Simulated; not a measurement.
Consider BePd.

Space group Pm-3m; the calculation finds a residual pressure of about 3 GPa at this fixed cell.

Input file:

```
crystal:
  lattice:
    - [2.813, 0.0, 0.0]
    - [0.0, 2.813, 0.0]
    - [0.0, 0.0, 2.813]
  atoms:
    - { symbol: Be, position: [0.0, 0.0, 0.0] }
    - { symbol: Pd, position: [0.5, 0.5, 0.5] }
basis:
  ecutwfc: 500
  fft_grid_basis: typed
kpoints:
  mp_grid: { grid: [12, 12, 12] }
hamiltonian:
  xc: pbe
  pseudopotentials: { kind: paw }
scf:
  occupations: { method: gaussian, width: 0.05 }
output:
  forces: true
  stress: true
  eigenvalues: true
  bader: true
  write_density: true
  volumetric_format: npy
  elf: true
```

Command:

```sh
dft run input.yaml --threads 1 --pin off --max-ram 2560MiB --backend cpu --events-out ev --progress --plain --runs-dir out
```

The picture shows the conventional cell (a = 2.81 Å, b = 2.81 Å, c = 2.81 Å, α = 90.00°, β = 90.00°, γ = 90.00°).

Level of theory: DFT PBE, scalar-relativistic, plane waves, PAW.

**What will a map of ρ − Σ ρ(atoms) show?**

Be–Pd (2.44 Å): Δρ is +0.03 e/Å³ at the midpoint.
- Pd–Pd (2.81 Å): Δρ is +0.05 e/Å³ at the midpoint.
- Over the whole cell, outside the masked cores, the largest gain, 0.05 e/Å³, lies 1.5 Å from a palladium nucleus and 1.6 Å from a beryllium one, and the largest loss lies at the edge of the masked core of Pd.
- In all about 0.26 e an atom is rearranged against the free atoms.
- Bader charges: Be +1.43 and Pd −1.43 e. Among metals such charges hang on how the charge between the atoms is shared out.

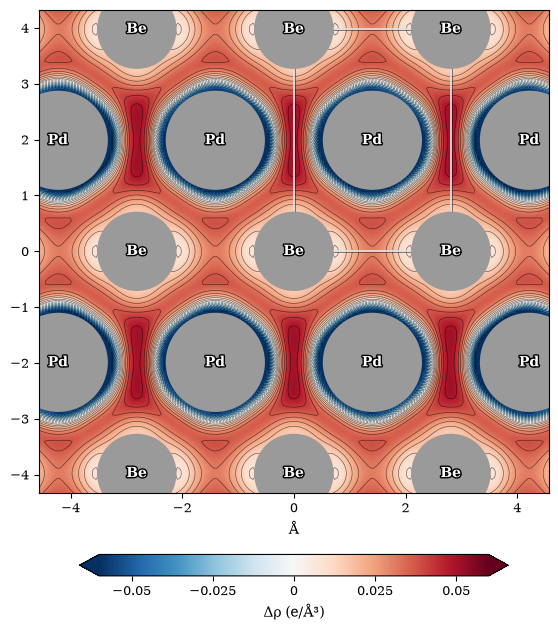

Computed deformation density: a map on the (101) plane of the conventional cell, with grey discs over the atomic cores.

Cores are masked to 0.7 Å (Be) and 0.9 Å (Pd).

In a PAW calculation such maps are meaningful between the atoms, not at the nuclei.

Run time: 21 s on 1 thread of Arm Neoverse N1, on a shared host, peak memory 0.3 GiB.
